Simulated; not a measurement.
# Run report: CoSi$_{32}$, nudged elastic band (part 5 of 5)

CoSi$_{32}$ (defect cell, 33 atoms in the cell); DFT PBEsol, scalar-relativistic, plane waves, PAW, spin-polarised; cutoff 420 eV, 2×2×2 k-mesh, Gaussian smearing of 0.02 eV, collinear spins. The structure derives from a Materials Project entry. It belongs to a series of runs on one base structure; here: climbing-image band for the jump of Co by 2.34 A.

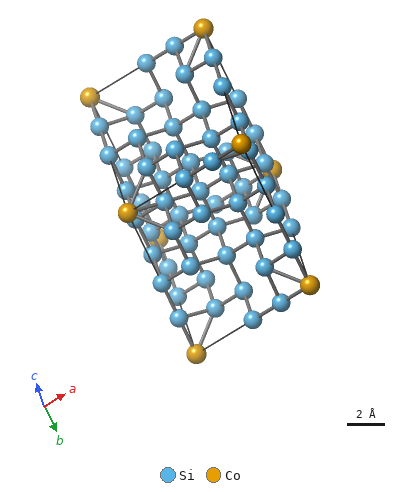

Figure 1. The structure as given in the input (ball-and-stick view of the cell of the calculation, seen at an oblique angle).

The last band as extended XYZ, continued:
```
33
Lattice="-5.4338 -5.4338 5.4338 5.4338 -5.4338 -5.4338 5.4338 5.4338 5.4338" Properties=species:S:1:pos:R:3:forces:R:3 image=4 energy=-24979.31475
Si    6.7941   -1.3619    1.3675   -0.0002   0.0010  -0.0006
Si    4.0666   -4.1067   -4.1126    0.0138   0.0128  -0.0148
Si    4.0548   -1.3465    4.0516    0.0007  -0.0008  -0.0081
Si    1.3673   -4.0738   -1.3605   -0.0013   0.0004   0.0024
Si    4.0875   -1.3792   -1.3822   -0.0005   0.0005  -0.0081
Si    1.3673   -6.7567    1.3668   -0.0019   0.0013  -0.0013
Si    4.0728   -4.0664    1.3595    0.0010  -0.0002  -0.0003
Si    4.0625    4.0624    4.0622   -0.0069  -0.0068  -0.0078
Si    1.3676   -1.3612    6.7934   -0.0003   0.0010  -0.0003
Si   -1.3617   -4.0739    1.3674    0.0009  -0.0002  -0.0004
Si    1.3273   -1.3675    1.3213    0.0141   0.0138  -0.0156
Si    4.1112    1.3671    1.3667    0.0015  -0.0020  -0.0014
Si    1.3603   -4.0667    4.0733    0.0005  -0.0014   0.0024
Si   -4.1099   -4.1099    4.0706   -0.0030  -0.0051   0.0198
Si   -1.3783   -1.3785    4.0846   -0.0025  -0.0027  -0.0027
Si    1.3673    1.3671    4.1098   -0.0012  -0.0012   0.0005
Si    5.4342   -2.7091    0.0195   -0.0024   0.0023  -0.0001
Si    8.1342   -0.0167   -0.0161    0.0043  -0.0040  -0.0028
Si    2.6985   -2.6985    2.6991   -0.0069   0.0018  -0.0002
Si    5.4545    0.0017    2.7233   -0.0020   0.0000   0.0016
Si    2.7355   -2.7356   -2.7347    0.0020  -0.0065  -0.0003
Si   -0.0032   -8.0677    0.0039   -0.0218   0.0044   0.0121
Si    2.7250   -5.4145    0.0000    0.0026  -0.0020  -0.0026
Si    2.6977    2.6975    2.6969   -0.0041  -0.0041  -0.0025
Si    0.0196   -2.7090    5.4338   -0.0023   0.0026  -0.0025
Si    2.7248    0.0001    5.4533    0.0025  -0.0024  -0.0001
Si   -0.0166   -2.7337   -0.0160   -0.0039   0.0043  -0.0028
Si    2.8003   -0.0033    0.0038    0.0054  -0.0225   0.0109
Si    0.0018   -5.4134    2.7234    0.0001  -0.0018   0.0015
Si   -0.0156   -0.0157    8.1346   -0.0026  -0.0028   0.0040
Si   -2.7355   -2.7358    2.7373   -0.0047  -0.0042   0.0033
Si    0.0023    0.0023    2.7942    0.0017   0.0022  -0.0004
Co    0.9033    0.9025    0.8995    0.0172   0.0224   0.0173
33
Lattice="-5.4338 -5.4338 5.4338 5.4338 -5.4338 -5.4338 5.4338 5.4338 5.4338" Properties=species:S:1:pos:R:3:forces:R:3 image=5 energy=-24979.46320
Si    6.8011   -1.3591    1.3669   -0.0006  -0.0040  -0.0107
Si    4.0920   -4.0961   -4.0979    0.0356   0.0082   0.0124
Si    4.0565   -1.3348    4.0551   -0.0096   0.0067  -0.0075
Si    1.3668   -4.0667   -1.3587   -0.0106  -0.0008  -0.0055
Si    4.0994   -1.3776   -1.3789    0.0072  -0.0098  -0.0078
Si    1.3563   -6.7840    1.3560   -0.0281  -0.0500  -0.0283
Si    4.0750   -4.0671    1.3668   -0.0054  -0.0109   0.0002
Si    4.0641    4.0640    4.0634   -0.0125  -0.0125  -0.0136
Si    1.3667   -1.3588    6.8007   -0.0110  -0.0053   0.0000
Si   -1.3592   -4.0666    1.3668   -0.0043  -0.0004  -0.0107
Si    1.3379   -1.3419    1.3360    0.0086   0.0354   0.0123
Si    4.0832    1.3563    1.3559   -0.0504  -0.0286  -0.0286
Si    1.3672   -4.0669    4.0752   -0.0008  -0.0105  -0.0053
Si   -4.0967   -4.0968    4.0931    0.0110   0.0106   0.0320
Si   -1.3766   -1.3767    4.0965   -0.0097  -0.0096   0.0062
Si    1.3564    1.3565    4.0843   -0.0279  -0.0281  -0.0475
Si    5.4383   -2.7129    0.0115   -0.0028  -0.0158  -0.0221
Si    8.1526   -0.0085   -0.0084    0.0201   0.0019   0.0015
Si    2.7036   -2.6928    2.7035   -0.0034  -0.0050  -0.0038
Si    5.4459    0.0051    2.7200   -0.0228  -0.0038  -0.0145
Si    2.7410   -2.7303   -2.7303   -0.0049  -0.0032  -0.0038
Si   -0.0270   -8.0942   -0.0261   -0.0440  -0.0512  -0.0517
Si    2.7212   -5.4226    0.0038   -0.0151  -0.0221  -0.0034
Si    2.7007    2.7009    2.7009   -0.0053  -0.0051  -0.0037
Si    0.0111   -2.7127    5.4377   -0.0224  -0.0151  -0.0032
Si    2.7209    0.0043    5.4452   -0.0157  -0.0028  -0.0221
Si   -0.0085   -2.7151   -0.0082    0.0021   0.0201   0.0015
Si    2.7736   -0.0276   -0.0266   -0.0504  -0.0447  -0.0521
Si    0.0052   -5.4216    2.7200   -0.0039  -0.0225  -0.0145
Si   -0.0077   -0.0076    8.1528    0.0024   0.0023   0.0194
Si   -2.7305   -2.7305    2.7417   -0.0039  -0.0037  -0.0066
Si   -0.0245   -0.0245    2.7711   -0.0466  -0.0469  -0.0480
Co    1.1329    1.1315    1.1271    0.3250   0.3272   0.3295
33
Lattice="-5.4338 -5.4338 5.4338 5.4338 -5.4338 -5.4338 5.4338 5.4338 5.4338" Properties=species:S:1:pos:R:3:forces:R:3 image=6 energy=-24979.58738
Si    6.7924   -1.3581    1.3587   -0.0003  -0.0017  -0.0009
Si    4.0981   -4.0752   -4.0768   -0.0088  -0.0002  -0.0011
Si    4.0602   -1.3436    4.0609    0.0024  -0.0018  -0.0026
Si    1.3583   -4.0755   -1.3583   -0.0006   0.0003  -0.0005
Si    4.0903   -1.3735   -1.3730   -0.0019   0.0017  -0.0025
Si    1.3583   -6.8151    1.3569   -0.0009   0.0083   0.0005
Si    4.0750   -4.0755    1.3588    0.0016  -0.0001  -0.0010
Si    4.0883    4.0882    4.0866   -0.0009   0.0000   0.0048
Si    1.3583   -1.3588    6.7926   -0.0009   0.0020  -0.0007
Si   -1.3581   -4.0752    1.3587   -0.0018   0.0006  -0.0007
Si    1.3585   -1.3353    1.3570   -0.0016  -0.0089   0.0009
Si    4.0522    1.3584    1.3568    0.0085  -0.0005   0.0026
Si    1.3585   -4.0755    4.0756   -0.0007   0.0002  -0.0008
Si   -4.0755   -4.0754    4.0993   -0.0006  -0.0007  -0.0097
Si   -1.3717   -1.3717    4.0868   -0.0003   0.0003   0.0048
Si    1.3583    1.3583    4.0532   -0.0014  -0.0004   0.0058
Si    5.4386   -2.7217   -0.0073   -0.0013   0.0013  -0.0013
Si    8.1591    0.0036    0.0035    0.0023   0.0011   0.0026
Si    2.7115   -2.7087    2.7122    0.0001   0.0035  -0.0037
Si    5.4253    0.0052    2.7122   -0.0030   0.0005  -0.0043
Si    2.7250   -2.7222   -2.7216    0.0029   0.0001  -0.0033
Si   -0.0258   -8.1250   -0.0256   -0.0003   0.0006  -0.0009
Si    2.7132   -5.4421    0.0035   -0.0009  -0.0026   0.0020
Si    2.7392    2.7398    2.7397    0.0066   0.0024   0.0003
Si   -0.0083   -2.7206    5.4373   -0.0025  -0.0016   0.0024
Si    2.7120    0.0048    5.4267    0.0019  -0.0016  -0.0027
Si    0.0037   -2.7085    0.0035    0.0015   0.0019   0.0027
Si    2.7426   -0.0258   -0.0260    0.0018  -0.0005  -0.0007
Si    0.0051   -5.4421    2.7123   -0.0003  -0.0024  -0.0037
Si    0.0050    0.0049    8.1591   -0.0019  -0.0011   0.0000
Si   -2.7221   -2.7221    2.7251    0.0015   0.0019   0.0005
Si   -0.0236   -0.0229    2.7399   -0.0003  -0.0049   0.0015
Co    1.3582    1.3571    1.3498    0.0001   0.0023   0.0098
```

Results in brief:

```csv
quantity,value
outcome,converged
"highest image above the start",0.311 eV
"highest image above the end",0.311 eV
electrons treated,145
hardware,"8 threads of Intel Xeon @ 2.50GHz (Skylake/Cascade Lake), 64 GiB of memory available, shared host"
wall time,5.8 min (CPU time 38 min)
peak memory,4.2 GiB
```

Notes:

The order of the saddle point was not checked.
